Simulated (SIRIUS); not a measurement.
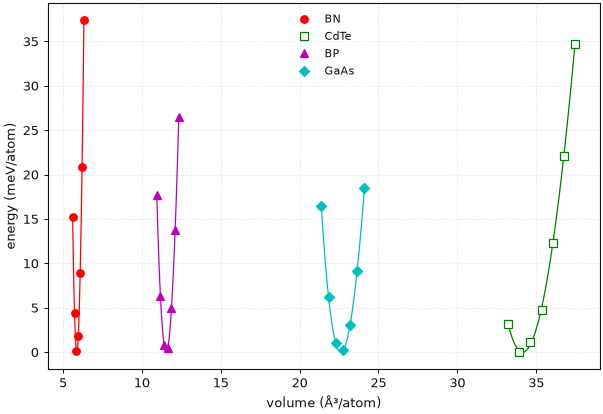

The plot gives the computed energy against volume, with one curve for each compound, for BN, BP, CdTe and GaAs (all in space group P6_3mc (No. 186)).

Method: all-electron LAPW DFT, no spin polarisation; energies at scaled volumes of the given cell, shape and fractions fixed, counted from the fit's minimum, third-order Birch-Murnaghan fit (SIRIUS 7.12.0). Level: PBEsol.

- occupations: Fermi–Dirac
- smearing width: 0.05 eV
- potentials: all electron FP LAPW

Settings that differ: BN: k mesh 12×12×6; CdTe: k mesh 7×7×4; BP: k mesh 10×10×5; GaAs: k mesh 8×8×4.

Question: Order the curves by fitted equilibrium volume, smallest first.

Answer: BN 5.875, BP 11.540, GaAs 22.613, CdTe 34.134 Å³/atom.

Question: Order the curves by fitted bulk modulus, smallest first.

Answer: CdTe 39.6, GaAs 68.9, BP 170.0, BN 385.8 GPa.

Limits of the calculation: the atomic fractions, and in a volume scan the shape, are frozen while scaling, which makes layered, chain and framework solids too stiff.

The computed values:

BN:
```json
{"volume (Å³/atom)": "5.6110", "energy (meV/atom)": "15.28"}
{"volume (Å³/atom)": "5.7303", "energy (meV/atom)": "4.44"}
{"volume (Å³/atom)": "5.8497", "energy (meV/atom)": "0.13"}
{"volume (Å³/atom)": "5.9691", "energy (meV/atom)": "1.77"}
{"volume (Å³/atom)": "6.0885", "energy (meV/atom)": "8.88"}
{"volume (Å³/atom)": "6.2079", "energy (meV/atom)": "20.90"}
{"volume (Å³/atom)": "6.3273", "energy (meV/atom)": "37.42"}
```

CdTe:
```json
{"volume (Å³/atom)": "33.21", "energy (meV/atom)": "3.23"}
{"volume (Å³/atom)": "33.92", "energy (meV/atom)": "-0.02"}
{"volume (Å³/atom)": "34.63", "energy (meV/atom)": "1.16"}
{"volume (Å³/atom)": "35.33", "energy (meV/atom)": "4.72"}
{"volume (Å³/atom)": "36.04", "energy (meV/atom)": "12.25"}
{"volume (Å³/atom)": "36.75", "energy (meV/atom)": "22.06"}
{"volume (Å³/atom)": "37.45", "energy (meV/atom)": "34.68"}
```

BP:
```json
{"volume (Å³/atom)": "10.94", "energy (meV/atom)": "17.75"}
{"volume (Å³/atom)": "11.18", "energy (meV/atom)": "6.37"}
{"volume (Å³/atom)": "11.41", "energy (meV/atom)": "0.79"}
{"volume (Å³/atom)": "11.64", "energy (meV/atom)": "0.47"}
{"volume (Å³/atom)": "11.88", "energy (meV/atom)": "4.95"}
{"volume (Å³/atom)": "12.11", "energy (meV/atom)": "13.77"}
{"volume (Å³/atom)": "12.34", "energy (meV/atom)": "26.52"}
```

GaAs:
```json
{"volume (Å³/atom)": "21.38", "energy (meV/atom)": "16.45"}
{"volume (Å³/atom)": "21.83", "energy (meV/atom)": "6.20"}
{"volume (Å³/atom)": "22.29", "energy (meV/atom)": "1.04"}
{"volume (Å³/atom)": "22.74", "energy (meV/atom)": "0.21"}
{"volume (Å³/atom)": "23.20", "energy (meV/atom)": "3.12"}
{"volume (Å³/atom)": "23.65", "energy (meV/atom)": "9.16"}
{"volume (Å³/atom)": "24.11", "energy (meV/atom)": "18.47"}
```

Time and hardware: 4 timed runs behind this (PBEsol equation of state; inputs of 4 atoms) took 7.7 to 30 min of wall time each, on one thread of various Intel Xeon processors. The hosts were shared with other jobs, which can slow a run.
